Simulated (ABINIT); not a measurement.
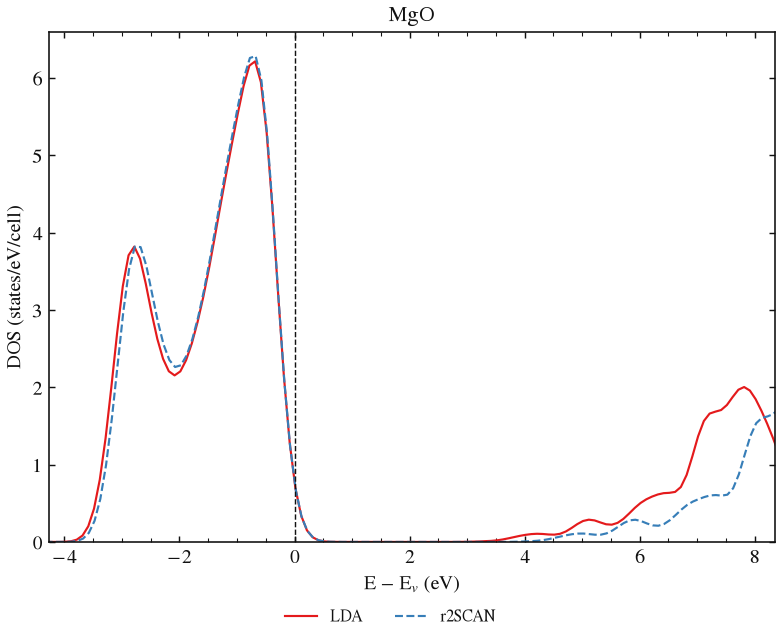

Total densities of states of wurtzite MgO, space group P6_3mc, 4 atoms in the cell (a = 3.308 Å, c = 4.983 Å (hexagonal axes)), by two methods on the same cell. The DOS curves are built from the levels of the k mesh with Gaussians 0.55 eV wide, which also blur the band edges; ripples of that width can come from the mesh. Each is counted from its own valence-band top.

Q: How do the methods compare?

A: LDA gives a gap of 3.36 eV and r2SCAN gives a gap of 4.14 eV.

Settings. LDA: JTH PAW LDA v2.0, no spin polarisation, no spin-orbit coupling, 9×9×6 k mesh, 626 eV cutoff, Fermi-Dirac smearing of 0.05 eV (ABINIT 10.8.3 (patched build)). r2SCAN: JTH PAW PBE v2.0, no spin polarisation, no spin-orbit coupling, 9×9×6 k mesh, 762 eV cutoff, Fermi-Dirac smearing of 0.05 eV (ABINIT).

Gaps are the smallest over all k points computed. The cell is at −0 GPa in r2SCAN and −4 GPa in LDA. LDA, GGA and most meta-GGA functionals understate gaps. The usual form of MgO is rocksalt. r2SCAN: the PAW data sets were made with another functional.

Wall-clock times with 4 atoms in the input: LDA band structure, 46 s; r2SCAN band structure, 2.8 min. They ran on one thread of AMD EPYC 9R45 (Zen 5). Launch command: `abinit run.abi > log 2>&1`. Each time covers all that its run computed. The hosts were shared, so the times are rough.
